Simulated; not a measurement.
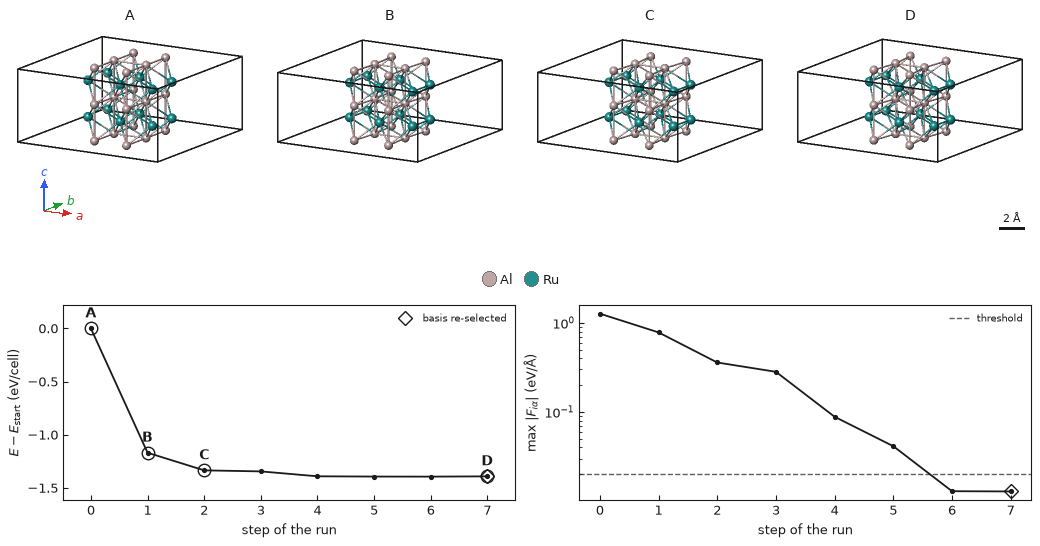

Frames of a relaxation of a wire of composition AlRu, marked on the history of the run. Style: ball-and-stick. Shown: the 2 repeat of the cell, with the vacuum cut short, from a free direction.

Case: wire along [0 0 1], 12 atoms a period.

Computed with an electronic-structure code, DFT PBE, scalar-relativistic, plane waves, PAW.

The input:
```yaml
crystal:
  lattice:
    - [15.0, 0.0, 0.0]
    - [0.0, 15.3, 0.0]
    - [0.0, 0.0, 3.0040847247]
  atoms:
    - { symbol: Al, position: [0.3998638425, 0.3036545932, 0.0] }
    - { symbol: Al, position: [0.3998638425, 0.5, 0.0] }
    - { symbol: Al, position: [0.3998638425, 0.6963454068, 0.0] }
    - { symbol: Al, position: [0.6001361575, 0.3036545932, 0.0] }
    - { symbol: Al, position: [0.6001361575, 0.5, 0.0] }
    - { symbol: Al, position: [0.6001361575, 0.6963454068, 0.0] }
    - { symbol: Ru, position: [0.299727685, 0.4018272966, 0.5] }
    - { symbol: Ru, position: [0.299727685, 0.5981727034, 0.5] }
    - { symbol: Ru, position: [0.5, 0.4018272966, 0.5] }
    - { symbol: Ru, position: [0.5, 0.5981727034, 0.5] }
    - { symbol: Ru, position: [0.700272315, 0.4018272966, 0.5] }
    - { symbol: Ru, position: [0.700272315, 0.5981727034, 0.5] }
basis:
  ecutwfc: 420
kpoints:
  mp_grid: { grid: [1, 1, 18] }
hamiltonian:
  xc: pbe
scf:
  occupations: { method: gaussian, width: 0.05 }
output:
  forces: true
  stress: true
  eigenvalues: true
  populations: true
  write_density: true
  write_potential: true
  elf: true
  volumetric_format: npy
relax:
  adjacent_minimum: "off"
  f_tol: 0.02
  max_steps: 45
  cell: { fix: [a, b, alpha, beta, gamma], stress_tol: 0.03 }
```

Launched with:
```bash
dft run input.yaml --threads 4 --pin off --max-ram 11264MiB --backend cpu --events-out ev --progress --plain --runs-dir out
```

**Describe the path.**

The energy falls by 1.391 eV per cell of the calculation in 6 accepted moves (7 points after the start). Largest force component: 1.3 eV/Å at the start, 0.013 eV/Å at the end. At 1 point the geometry stayed and the basis and grid were re-selected for the new cell (energy shift of 2.4 meV per cell of the calculation at most each time). The largest moves relative to the centre of the atoms, 0.27 Å, are those of Al1, Al3, Al4 and Al6. By element the largest moves are Al 0.27 Å, Ru 0.25 Å. Along the periodic axis the drawn cell goes c 6.008 → 5.789 Å (−3.6 %). Among the contacts that change: Ru11–Ru12 3.004 → 2.514 Å, Al2–Al5 3.004 → 2.695 Å, Al1–Al2 3.004 → 2.824 Å, Ru10–Ru10 3.004 → 2.895 Å. Bond angles that change, for instance: Al5–Ru12–Al6 109.5° → 106.3°, Al5–Ru12–Al6 70.5° → 67.9°. The run took 2.4 min on 4 threads of Intel(R) Xeon(R) Platinum 8175M CPU @ 2.50GHz (Skylake/Cascade Lake), with other jobs on the host, peak memory 1.6 GiB. Energy changes below include the shifts from bases selected anew. From step 0 to 1: Al atoms move most (0.18 Å), energy −1.168 eV per cell of the calculation. From step 1 to 2: Ru atoms move most (0.08 Å), energy −0.166 eV per cell of the calculation. From step 2 to 7: Ru atoms move most (0.06 Å), energy −56.5 meV per cell of the calculation.
